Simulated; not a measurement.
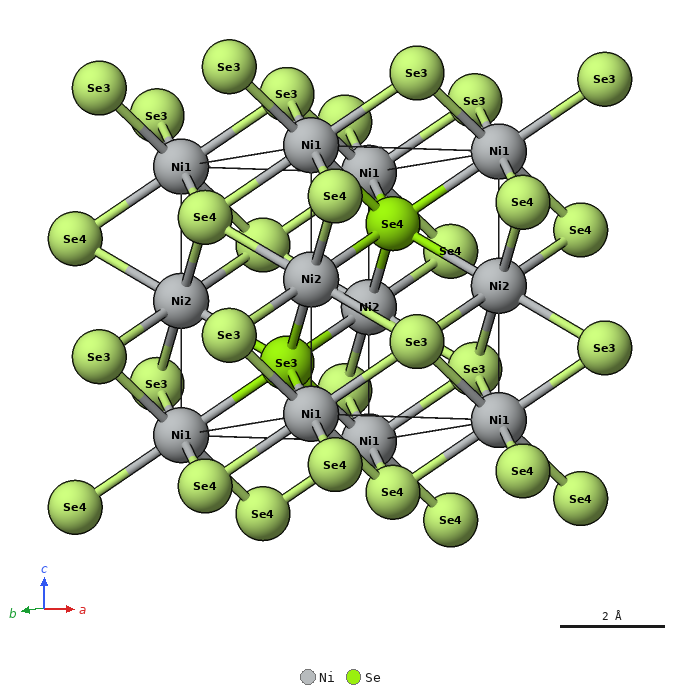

Figure 1. The structure as given in the input (ball-and-stick view of the cell of the calculation, seen at an oblique angle; neighbours outside the cell are drawn fainter; atoms are numbered from 1 in the order of the input). An atom can appear more than once, as a periodic image.

# Run report: NiSe, density-of-states calculation (part 1 of 4)

NiSe (P6₃/mmc, 4 atoms in the cell), computed with DFT HSE06 form with screening 0.1 1/A, scalar-relativistic, plane waves, PAW, spin-polarised.

The structure derives from an entry of the Crystallography Open Database. Figures and captions count atoms from 1; the log counts them from 0 in places.

**Output**
```
Warning: output.stress: scf.convergence.dr2_threshold = 1e-7 eV (the SCF's general default) is looser than the 4e-10 eV advised for a printed stress (1e-10 eV for each atom of the cell: 4). What an SCF threshold leaves in a stress goes as its square root, and in the free energy as the threshold itself, and one threshold admits the most on a small cell: of the crystals measured, under no hybrid functional and no lock of the moments, on runs that ended without the residual-converged pass, on stresses that held no estimate of that error, the worst erred by over 100 MPa in a component at 1e-7 eV an atom and by under 5 at 1e-10. Set scf.convergence.dr2_threshold to 4e-10 eV or tighter. The threshold is an SCF's pass mark: one that does not reach it within its budget of iterations ends unconverged, or closes short of it on a stop that the run arms, and scf.convergence.dr2_threshold's page says what that costs each kind of run
Warning: output.stress: scf.exx.energy_threshold = 1e-6 eV is looser than the 4e-8 eV advised for a stress under a hybrid functional (1e-8 eV for each atom of the cell: 4). Every SCF of the exchange loop can meet its threshold on dr2 while the loop round them stops early: no threshold on dr2 bounds what that leaves in the stress. Set scf.exx.energy_threshold to 4e-8 eV or tighter. The threshold is the loop's pass mark: a loop that does not reach it within its budget of cycles ends unconverged, and scf.exx.energy_threshold's page has the law
scf.n_extra_bands = 14 over 34 filled bands (N_el = 68.0): the run solves 48 bands
exact exchange: scf.exx.singularity resolves to wigner_seitz, which cuts the screened interaction at the faces of the exchange supercell's Wigner-Seitz cell, so that each pair interacts once, at the shortest of its separations (the periodic images that this leaves out come, for a point-like exchange hole, to about 0.003 eV on a filled level). The cut falls within the interaction's reach, and what an exchange supercell this small leaves in the energy, the band gaps and, where it is computed, the pressure is not bounded here. The exchange supercell (the smallest cell that an SCF of this deck is solved on times the 6×6×4 mesh of the exchange sum) has its nearest image at L = 20.93 Å, 2.09 times the interaction's range 1/ω = 10.00 Å. A denser mesh of the exchange sum (kpoints.mp_grid; where a k-mesh is refused, the cell repeated along its short axes), shrinks what is left. The k-mesh (kpoints.mp_grid) can leave an error of its own, as it does under a semilocal functional: two runs of this structure under PBE, one on that k-mesh and one on a denser one or on the cell repeated (per cell), show about how large it is in the energy; in a metal the hybrid's can be larger than they show. Converge the k-mesh under the hybrid itself. See scf.exx.q_mesh
Engine: dft, aarch64-unknown-linux-gnu
Pseudopotentials: kind: paw
Pseudopotential: Ni, paw, valence charge 18, recommended cutoff 420 eV (normal), Ni.paw
Pseudopotential: Se, paw, valence charge 16, recommended cutoff 420 eV (normal), Se.paw
Functional definition: unnamed
  parameter a_1 = 0.25
  parameter omega_1 = 0.1/angstrom
  exchange = pbe_x + (-a_1)*pbe_x_sr(omega_1) + a_1*exact_x_sr(omega_1)
  correlation = pbe_c
Crystal: 4 atoms, lattice volume = 62.181 Å³
Basis set: ecut = 420 eV, 1241 PW (Γ), exchange–correlation on 50×50×72 points (8 copies of the dense FFT grid, shifted against one another)
Bands: 48, of which v1, the nominal top of the filled ones, is band 34 counted from 1 (33 counted from 0)
Symmetry: 24 space group operations
Space group: P63/mmc (ITA 194), of the structure as read, at distance tolerance 4.0e-5 Å
Magnetic group: BNS 194.263 (UNI 1493), of the structure as read, at distance tolerance 4.0e-5 Å
k-points: 21 of 144
Non-local potential: Ni, projectors of the file, l = 0: 3, l = 1: 2, l = 2: 3, l = 3: 1
Non-local potential: Se, projectors of the file, l = 0: 2, l = 1: 2, l = 2: 3, l = 3: 1
PAW form: soft (Blöchl's): semilocal exchange-correlation on the pseudo side does not see the compensation charge
PAW frozen core: Ni, regenerated for the run's functional, and the local potential with it (the file was generated under x = pbe(κ = 0.804, μ = 0.2195149727645171), c = pbe(β = 0.06672455060314922))
PAW frozen core: Se, regenerated for the run's functional, and the local potential with it (the file was generated under x = pbe(κ = 0.804, μ = 0.2195149727645171), c = pbe(β = 0.06672455060314922))
PAW one-centre angular grid: Ni, 590 points (default); XC on 96 Gauss nodes
PAW one-centre angular grid: Se, 590 points (default); XC on 64 Gauss nodes
Initial density: superposition of atomic densities (chi_scale 0.1, normalization cell)
Starting moments: Σ|m| = 4 μB on 2 of 4 sites
Initial wavefunctions: pseudopotential atomic-orbital guess
Functional: x = pbe(κ = 0.804, μ = 0.2195149727645171), c = pbe(β = 0.06672455060314922), warm-up for x = pbe(κ = 0.804, μ = 0.2195149727645171) + 0.25 (exact − pbe) at short range (hse, ω = 0.1 Å⁻¹), c = pbe(β = 0.06672455060314922)
iter 1 solved again at ethr=2.27e-2 eV; its pass at ethr=1.00e-1 eV (dr2=1.55e1 eV) is discarded
SCF iter   1: F=—  HF=-22619.428572 eV  |F-HF|=—  |Δ(HF+E_count)|=         —  Δρ=2.08e-1 (↑4.63e-2 ↓2.08e-1)  dr2=1.57e1  dr2_m=8.72e0  M=0.919 μB ∫|m|=0.951 μB  β_m=0.30  ethr=2.27e-2  ⟨swp⟩=2.3  Hψ=10065  notcnv=0
preconditioner: auto → Kerker (q_TF=auto, 2.769 Å⁻¹)  [metal: Δε(μ)=0.035 eV  Ē_g=13.430 eV  σ=0.050 eV  W_gap=0.36  n_scr=22 (ndim 8)  ℏωp=26.6 eV  f_vac=0.000  D(μ)=1.91/eV (n_scr^D=20)]
spin=Collinear: Kerker preconditioning applied to the charge; magnetization (m = ρ↑ − ρ↓) channel mixes plain (no charge-response kernel on spin).
iter 2 solved again at ethr=7.50e-4 eV; its pass at ethr=2.27e-2 eV (dr2=5.10e-1 eV) is discarded
SCF iter   2: F=—  HF=-22618.364240 eV  |F-HF|=—  |Δ(HF+E_count)|=    1.06e0  Δρ=8.38e-2 (↑8.38e-2 ↓6.20e-2)  dr2=5.19e-1  dr2_m=2.84e0  M=1.208 μB ∫|m|=1.260 μB  β_m=0.30  ethr=7.50e-4  ⟨swp⟩=3.7  Hψ=8558  notcnv=0  defer=12
SCF iter   3: F=—  HF=-22618.363919 eV  |F-HF|=—  |Δ(HF+E_count)|=   3.21e-4  Δρ=7.49e-2 (↑5.29e-2 ↓7.49e-2)  dr2=9.07e-1  dr2_m=2.24e0  M=0.911 μB ∫|m|=0.967 μB  β_m=0.30  ethr=7.50e-4  ⟨swp⟩=3.2  Hψ=4722  notcnv=0  defer=9
SCF iter   4: F=—  HF=-22618.334387 eV  |F-HF|=—  |Δ(HF+E_count)|=   2.95e-2  Δρ=5.90e-2 (↑5.90e-2 ↓2.00e-2)  dr2=9.03e-1  dr2_m=8.47e-1  M=1.058 μB ∫|m|=1.101 μB  β_m=0.30  ethr=7.50e-4  ⟨swp⟩=3.9  Hψ=5209  notcnv=0  defer=6
SCF iter   5: F=—  HF=-22618.344561 eV  |F-HF|=—  |Δ(HF+E_count)|=   1.02e-2  Δρ=4.33e-2 (↑4.33e-2 ↓3.44e-2)  dr2=5.75e-2  dr2_m=8.55e-1  M=0.773 μB ∫|m|=0.839 μB  β_m=0.30  ethr=7.50e-4  ⟨swp⟩=2.4  Hψ=4064  notcnv=0  defer=2
SCF iter   6: F=—  HF=-22618.407191 eV  |F-HF|=—  |Δ(HF+E_count)|=   6.26e-2  Δρ=3.72e-2 (↑3.72e-2 ↓2.97e-2)  dr2=4.24e-2  dr2_m=6.35e-1  M=0.631 μB ∫|m|=0.713 μB  β_m=0.30  ethr=8.46e-5  ⟨swp⟩=3.0  Hψ=4299  notcnv=0  defer=9
SCF iter   7: F=—  HF=-22618.440564 eV  |F-HF|=—  |Δ(HF+E_count)|=   3.34e-2  Δρ=3.21e-2 (↑2.57e-2 ↓3.21e-2)  dr2=2.08e-2  dr2_m=4.74e-1  M=0.530 μB ∫|m|=0.599 μB  β_m=0.30  ethr=6.23e-5  ⟨swp⟩=2.9  Hψ=4383  notcnv=0  defer=9
Mixer restart at iter 7: flushing history
spin-set hold released at iteration 7 (site moments contracting): the magnetisation degrees of freedom join the quasi-Newton model from the next iteration; the mixer history was flushed
SCF iter   8: F=—  HF=-22618.471187 eV  |F-HF|=—  |Δ(HF+E_count)|=   3.06e-2  Δρ=2.33e-2 (↑2.13e-2 ↓2.33e-2)  dr2=3.44e-3  dr2_m=2.83e-1  M=0.515 μB ∫|m|=0.558 μB  β_m=0.65  ethr=3.06e-5  ⟨swp⟩=2.5  Hψ=3975  notcnv=0  defer=1
SCF iter   9: F=—  HF=-22618.543964 eV  |F-HF|=—  |Δ(HF+E_count)|=   7.28e-2  Δρ=1.40e-2 (↑8.60e-3 ↓1.40e-2)  dr2=2.13e-1  dr2_m=4.33e-3  M=0.468 μB ∫|m|=0.473 μB  β_m=0.46  ethr=5.06e-6  ⟨swp⟩=4.5  Hψ=5640  notcnv=0  defer=1
SCF iter  10: F=—  HF=-22618.513751 eV  |F-HF|=—  |Δ(HF+E_count)|=   3.02e-2  Δρ=1.53e-3 (↑1.53e-3 ↓6.86e-4)  dr2=3.53e-4  dr2_m=5.82e-4  M=0.456 μB ∫|m|=0.461 μB  β_m=0.73  ethr=5.06e-6  ⟨swp⟩=4.0  Hψ=5391  notcnv=0  defer=1
SCF iter  11: F=—  HF=-22618.514582 eV  |F-HF|=—  |Δ(HF+E_count)|=   8.31e-4  Δρ=1.04e-3 (↑1.04e-3 ↓4.02e-4)  dr2=6.56e-4  dr2_m=9.14e-5  M=0.454 μB ∫|m|=0.459 μB  β_m=0.87  ethr=5.19e-7  ⟨swp⟩=3.5  Hψ=4051  notcnv=0
SCF iter  12: F=—  HF=-22618.514770 eV  |F-HF|=—  |Δ(HF+E_count)|=   1.88e-4  Δρ=5.64e-4 (↑5.64e-4 ↓4.41e-4)  dr2=4.39e-4  dr2_m=2.73e-6  M=0.451 μB ∫|m|=0.456 μB  β_m=0.85  ethr=5.19e-7  ⟨swp⟩=3.0  Hψ=3634  notcnv=0
SCF iter  13: F=—  HF=-22618.514716 eV  |F-HF|=—  |Δ(HF+E_count)|=   5.35e-5  Δρ=7.30e-5 (↑6.11e-5 ↓7.30e-5)  dr2=3.79e-6  dr2_m=1.99e-6  M=0.450 μB ∫|m|=0.455 μB  β_m=0.77  ethr=5.19e-7  ⟨swp⟩=2.7  Hψ=3523  notcnv=0
SCF iter  14: F=—  HF=-22618.514719 eV  |F-HF|=—  |Δ(HF+E_count)|=   3.01e-6  Δρ=8.95e-5 (↑3.78e-5 ↓8.95e-5)  dr2=7.93e-6  dr2_m=5.76e-7  M=0.449 μB ∫|m|=0.454 μB  β_m=0.89  ethr=5.57e-9  ⟨swp⟩=4.0  Hψ=5402  notcnv=0
SCF iter  15: F=—  HF=-22618.514720 eV  |F-HF|=—  |Δ(HF+E_count)|=   5.19e-7  Δρ=2.19e-5 (↑7.87e-6 ↓2.19e-5)  dr2=3.59e-7  dr2_m=4.57e-8  M=0.448 μB ∫|m|=0.453 μB  β_m=0.94  ethr=5.57e-9  ⟨swp⟩=3.0  Hψ=3729  notcnv=0
SCF iter  16: F=—  HF=-22618.514720 eV  |F-HF|=—  |Δ(HF+E_count)|=   1.54e-7  Δρ=1.55e-5 (↑4.13e-6 ↓1.55e-5)  dr2=8.67e-8  dr2_m=4.53e-8  M=0.448 μB ∫|m|=0.453 μB  β_m=0.97  ethr=5.28e-10  ⟨swp⟩=3.2  Hψ=3821  notcnv=0
SCF iter  17: F=—  HF=-22618.514720 eV  |F-HF|=—  |Δ(HF+E_count)|=   1.82e-8  Δρ=3.99e-6 (↑3.99e-6 ↓1.78e-6)  dr2=1.54e-8  dr2_m=1.46e-9  M=0.448 μB ∫|m|=0.453 μB  β_m=0.98  ethr=1.28e-10  ⟨swp⟩=2.7  Hψ=3572  notcnv=0
SCF iter  18: F=-22618.514720 eV  HF=-22618.514720 eV  |F-HF|=3.86e-10  |Δ(HF+E_count)|=   1.99e-9  Δρ=7.42e-7 (↑7.42e-7 ↓4.77e-7)  dr2=6.24e-10  dr2_m=5.37e-11  M=0.448 μB ∫|m|=0.453 μB  ethr=2.26e-11  ⟨swp⟩=2.9  Hψ=3562  notcnv=0
SCF 1 converged in 18 iterations: F = -22618.514720 eV  dr2 = 6.24e-10
  greatest PAW one-centre occupation: 1.001 electrons in one spin orbital (limit 2), on the Ni atom at site 1 (counted from 0), in its partial waves of l = 1
Initial density: handed on by an earlier stage of this run
Starting moments: Σ|m| = 4 μB on 2 of 4 sites; this step starts from the density that it was given
Initial wavefunctions: those handed on with the density
Functional: x = pbe(κ = 0.804, μ = 0.2195149727645171) + 0.25 (exact − pbe) at short range (hse, ω = 0.1 Å⁻¹), c = pbe(β = 0.06672455060314922)
Exchange kernel: α = 0.2500, screened, ω = 0.1000 Å⁻¹, Wigner–Seitz truncation, v(0) = 3937.2112 eV·Å³, q-mesh 6×6×4, nearest image of the exchange supercell L = 20.93 Å, pair-density grid 15×15×24, without the augmentation charges, whose exchange is taken in its separable form by FFT convolution over the k-point mesh (sized by the pseudopotential files, 24×24×36 at the most), smooth part of the exact exchange by density-matrix convolution
Frozen-core exchange: fock
iter 1 solved again at ethr=1.81e-3 eV; its pass at ethr=1.00e-1 eV (dr2=1.23e0 eV) is discarded
```

Run time: the run behind this (4 atoms in its input) took 3 min (wall time) on 4 threads of Arm Neoverse V2, with a peak memory of 2 GiB. Launch command: `dft run input.yaml --threads 4 --pin off --max-ram 8192MiB --backend cpu --events-out ev --progress --plain --runs-dir out`. The host was shared, so the time is rough. The program was a development build.
